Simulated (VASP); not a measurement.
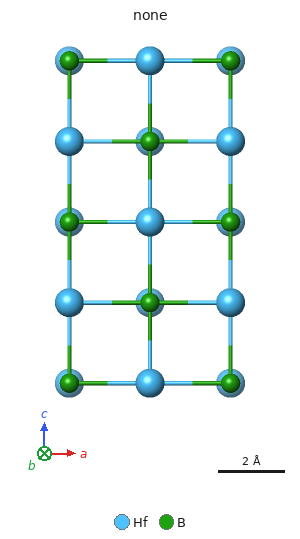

A crystal of HfB (set up in Fm-3m), relaxed (cell and atoms) with several dispersion corrections. The picture shows the result with none. The picture is a ball-and-stick view of the conventional cell (4 times the calculation's cell), repeated 1 × 1 × 2 with one cell outlined, seen along the b axis. Lengths and directions refer to the drawn axes.

Computed with VASP 6.6.1: BLYP, VASP PAW PBE potentials, recommended. Set-up: plane-wave cutoff 600 eV; k-point mesh 10 × 10 × 10; occupations fermi-dirac; smearing width 0.05 eV; no spin polarisation.

| dispersion correction | volume (Å³/atom) | a (Å) |
| --- | --- | --- |
| D4 | ? | ? |
| none | 14.635 | 4.892 |
| D3(BJ) | 13.817 | 4.799 |
| D3 | 14.039 | 4.825 |

**One row is withheld. What does the calculation give there?**

With D4 the volume falls between D3 (14.039) and none (14.635). The calculation gives 14.061 Å³/atom (a = 4.827 Å). In order of volume: D3(BJ) < D3 < D4 < none; the spread is 5.9 %.

Wall times with 2 atoms in the input: BLYP+D3 cell relaxation, 56 s; BLYP+D3(BJ) cell relaxation, 70 s; BLYP+D4 cell relaxation, 91 s; BLYP cell relaxation, 3.4 min. They ran on one MPI rank of Intel Xeon Platinum 8559C (Emerald Rapids). Each time covers all that its run computed. The hosts were shared, so the times are rough.
